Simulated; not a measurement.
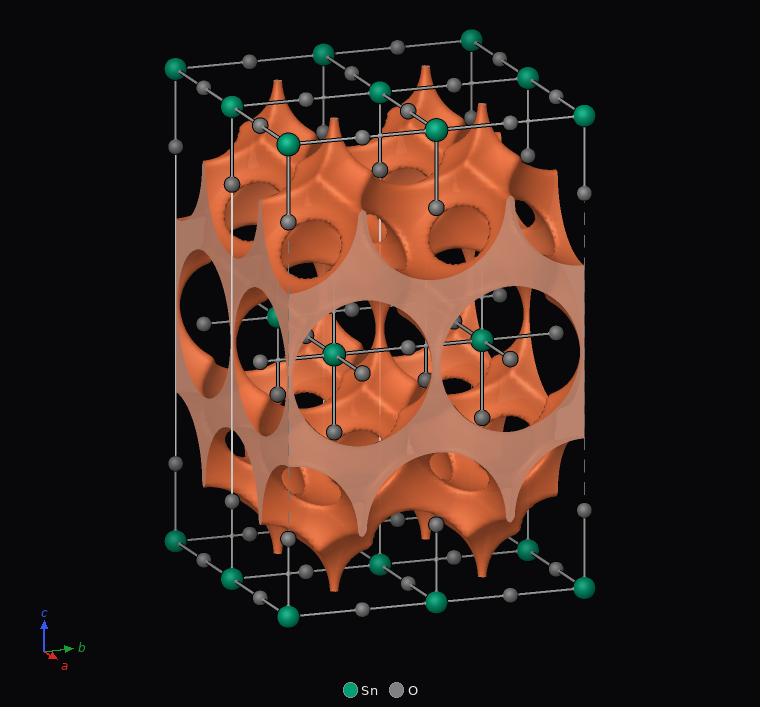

The orange surface encloses the points that the centre of a probe sphere of radius 0.65 Å can occupy in Sr2SnO4 in space group I4/mmm, computed on a grid of about 0.11 Å (2×2×1 cells shown, view slightly off an axis; pale faces close the region where the box cuts it).

Atoms are hard spheres with Shannon crystal radii (six-coordinate where tabulated): Sn 0.83 Å, O 1.26 Å. The Sr atoms were taken out first, so the holes are those of the remaining framework.

Source of the atomic positions: coordinates from a relaxation with DFT PBEsol, scalar-relativistic, plane waves, PAW.

```cif
data_structure
_symmetry_space_group_name_H-M 'I4/mmm'
_symmetry_Int_Tables_number 139
_cell_length_a 4.0590
_cell_length_b 4.0590
_cell_length_c 12.5199
_cell_angle_alpha 90.000
_cell_angle_beta 90.000
_cell_angle_gamma 90.000
_cell_volume 206.27
loop_
_atom_site_label
_atom_site_type_symbol
_atom_site_symmetry_multiplicity
_atom_site_Wyckoff_symbol
_atom_site_fract_x
_atom_site_fract_y
_atom_site_fract_z
_atom_site_occupancy
Sr1 Sr 4 e 0.00000 0.00000 0.35398 1
Sn1 Sn 2 a 0.00000 0.00000 0.00000 1
O1 O 4 e 0.00000 0.00000 0.16459 1
O2 O 4 c 0.50000 0.00000 0.00000 1
```

### Is the space open to the probe made of pockets or channels?

Where they connect, they form a three-dimensional network.

### What share of the cell can the probe's centre reach?

About 13 % of the volume (27 Å³ of 206.3 Å³).

### Give the largest included and the largest free sphere.

The largest sphere that fits anywhere has a diameter of 2.66 Å; the largest that can travel through the crystal, about 1.8 Å.

### How does the connectivity change as the probe shrinks?

Below a radius of about 0.91 Å the space forms a two-dimensional network in layers parallel to (001). Below a radius of about 0.77 Å the space forms a three-dimensional network. These are grid estimates, good to about 0.05 Å.

The PBEsol elastic-constant run behind this (7 atoms in its input) took 6.3 min (wall time) on 2 threads of AMD EPYC 7R43 (Zen 3), with a peak memory of 0.85 GiB. Launch command: `dft run input.yaml --threads 2 --pin off --max-ram 7168MiB --backend cpu --events-out ev --progress --plain --runs-dir out`. The host was shared, so the time is rough. The program was a development build.
